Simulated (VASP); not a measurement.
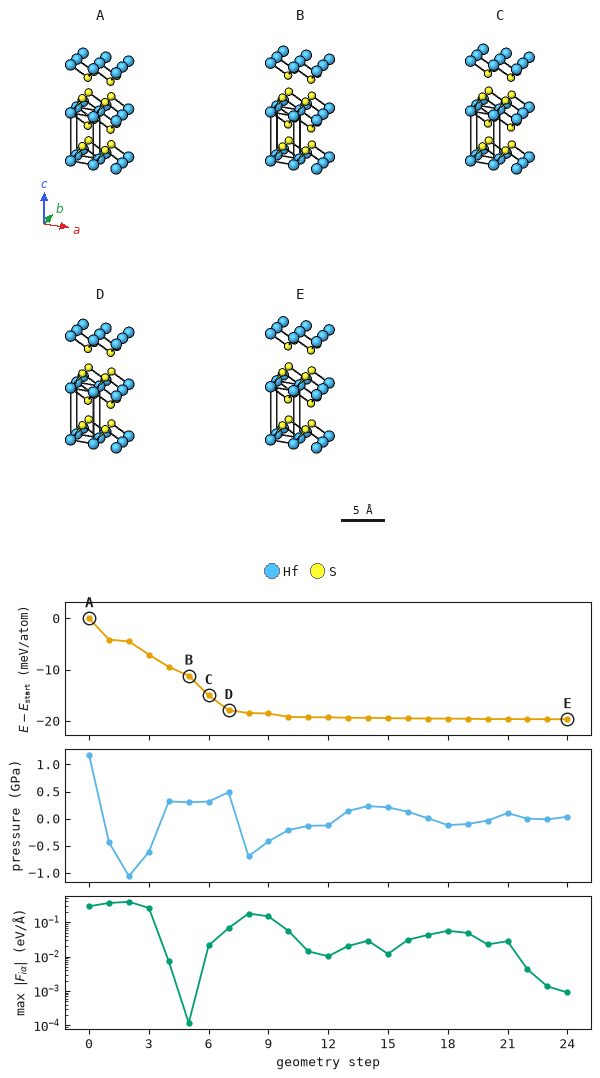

Frames of a relaxation of crystalline HfS₂ (set up in P-3m1), marked on the history of the run. Style: ball-and-stick. Shown: the cell of the calculation, repeated 2 × 2 × 2 with one cell outlined, slightly off an axis.

The run lets cell and atoms move.

Level of theory: Kohn-Sham DFT of a periodic cell, HSE06, VASP PAW PBE potentials, recommended in VASP 6.6.1.

Input
```
PREC = Accurate ; ENCUT = 520
EDIFF = 1E-6 ; ISMEAR = 0
SIGMA = 0.03 ; LREAL = F
LASPH = T ; NELM = 80
ALGO = Normal ; ISIF = 3
LWAVE = F ; LCHARG = F
GGA = PE ; LHFCALC = T
HFSCREEN = 0.2 ; PRECFOCK = Fast
IBRION = 2 ; NSW = 25
EDIFFG = -0.01 ; KPAR = 4
ISTART = 1
```

Command:
```bash
cat potpaw_PBE.64/Hf_pv/POTCAR potpaw_PBE.64/S/POTCAR > POTCAR
cp INCAR.step1 INCAR
mpirun -np 4 vasp_std > vasp.out
cp INCAR.step2 INCAR
mpirun -np 4 vasp_std > vasp.out
```

Describe the path.

Answer. The relaxation stopped without meeting its thresholds, so the last structure isn't shown to be converged. The largest moves relative to the cell, 0.18 Å, are those of S atoms. Hf stays in place. The drawn cell changes as follows: a = b 3.597 → 3.634 Å (+1.0 %), c 5.770 → 6.386 Å (+10.7 %); the volume changes by +13.0 %. The space group stays P-3m1 (No. 164). After 24 geometry steps the energy has fallen by 19.7 meV per atom. The largest force component goes from 0.29 to 0.0009 eV/Å. The pressure goes from 1.17 to 0.03 GPa. The volume changes by over a tenth within one run on a fixed set of plane waves, so the end point should be relaxed again from the new cell. From step 0 to 5: S atoms move most (0.07 Å), volume +4.8 %, energy −11.2 meV per atom. From step 5 to 6: S atoms move most (0.02 Å), volume +1.4 %, energy −3.8 meV per atom. From step 6 to 7: S atoms move most (0.04 Å), volume +2.7 %, energy −2.9 meV per atom. From step 7 to 24: S atoms move most (0.05 Å), volume +3.5 %, energy −1.8 meV per atom.

Limits of the set-up: without a dispersion correction the spacing of layers or molecules that only dispersion holds together is unreliable.

Timing: the HSE06 cell relaxation behind this (3 atoms in its input) lasted 67 min of wall time on 4 MPI ranks of AMD EPYC 9R14 (Zen 4). The host was shared with other jobs.
